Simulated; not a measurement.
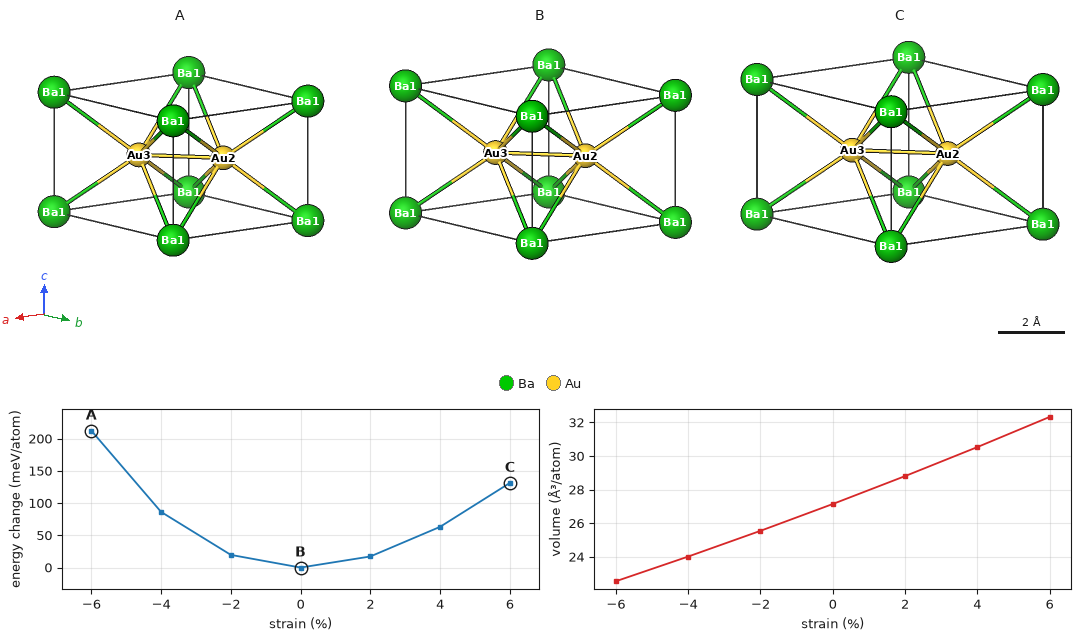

Members of a series of calculations on solid BaAu₂ (set up in P6/mmm), marked on the first curve. Style: ball-and-stick. Shown: the cell of the calculation, from a free direction.

Theory: DFT PBEsol, scalar-relativistic, plane waves, PAW. (plane-wave cutoff 420 eV; k-point mesh 12 × 12 × 12; occupations gaussian; smearing width 0.1 eV; no spin polarisation)

Describe the series.

Equal strain along all axes, cell held, atoms relaxed. A (strain −6.0 %): energy change 212 meV/atom, volume 22.55 Å³ per atom. B (strain 0.0 %): energy change 0.0 meV/atom, volume 27.14 Å³ per atom. C (strain 6.0 %): energy change 131 meV/atom, volume 32.33 Å³ per atom. The rest compares A with C. The volume changes by +43.4 %, with a = b 4.497 → 5.071 Å (+12.8 %), c 3.862 → 4.355 Å (+12.8 %). Some distances before and after: Au–Ba 3.236 → 3.649 Å, Au–Au 2.596 → 2.928 Å.

Run times: 7 of the runs behind this (PBEsol single point; inputs of 3 atoms) took 16 to 29 s of wall time each (median 21 s), on one thread of Arm Neoverse V1 or Arm Neoverse V2. The hosts were shared with other jobs. The program was a development build.
